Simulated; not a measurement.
A structure file:

```cif
data_structure
_symmetry_space_group_name_H-M 'P 1'
_symmetry_Int_Tables_number 1
_cell_length_a 5.9141
_cell_length_b 5.9141
_cell_length_c 5.9141
_cell_angle_alpha 90.000
_cell_angle_beta 90.000
_cell_angle_gamma 90.000
_cell_volume 206.86
loop_
_atom_site_label
_atom_site_type_symbol
_atom_site_fract_x
_atom_site_fract_y
_atom_site_fract_z
_atom_site_occupancy
Zn1 Zn 0.50000 0.50000 0.00000 1
Zn2 Zn 0.50000 0.00000 0.50000 1
Zn3 Zn 0.00000 0.50000 0.50000 1
Zn4 Zn 0.00000 0.00000 0.00000 1
Se1 Se 0.11250 0.88750 0.38750 1
Se2 Se 0.88750 0.38750 0.11250 1
Se3 Se 0.38750 0.11250 0.88750 1
Se4 Se 0.61250 0.61250 0.61250 1
Se5 Se 0.88750 0.11250 0.61250 1
Se6 Se 0.11250 0.61250 0.88750 1
Se7 Se 0.61250 0.88750 0.11250 1
Se8 Se 0.38750 0.38750 0.38750 1
```

> Interpret the file: composition, symmetry and coordination.

The structure is one of ZnSe2. The structure has Pa-3 (No. 205) symmetry and a primitive cubic lattice. It belongs to the family called pyrite. Content of the cell: 4 Zn, 8 Se (Z = 4). The neighbours of Zn are six Se in an octahedral arrangement at 2.48 Å. Se is coordinated by three Zn and one Se in a distorted tetrahedral arrangement (2.48 Å to Zn, 2.30 Å to Se). The bonds build a three-dimensional framework.

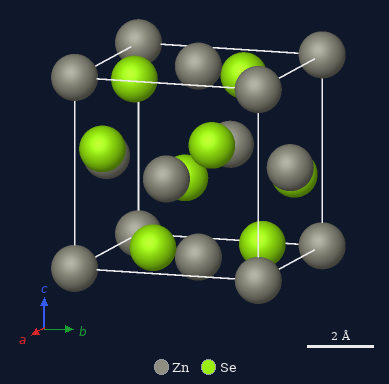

The image is a spheres-only drawing of a crystal, viewed slightly off an axis. The wireframe shows the conventional unit cell.

The starting point was a structure listed in the Materials Project. It was relaxed with DFT r2SCAN, scalar-relativistic, plane waves, PAW under a constraint or pressure on the cell, so some stress remains.

At this level of theory the run's own cell isn't at rest (compressed, at 20 GPa), so its distances can differ from those at equilibrium, the more so the softer the solid.

The run behind this (12 atoms in its input) took 2 min on 2 threads of Intel Xeon Platinum 8488C (Sapphire Rapids), with a peak memory of 1.3 GiB. The command was `dft run input.yaml --threads 2 --pin off --max-ram 5120MiB --backend cpu --events-out ev --progress --plain --runs-dir out`. The host was shared, and the program was a development build.
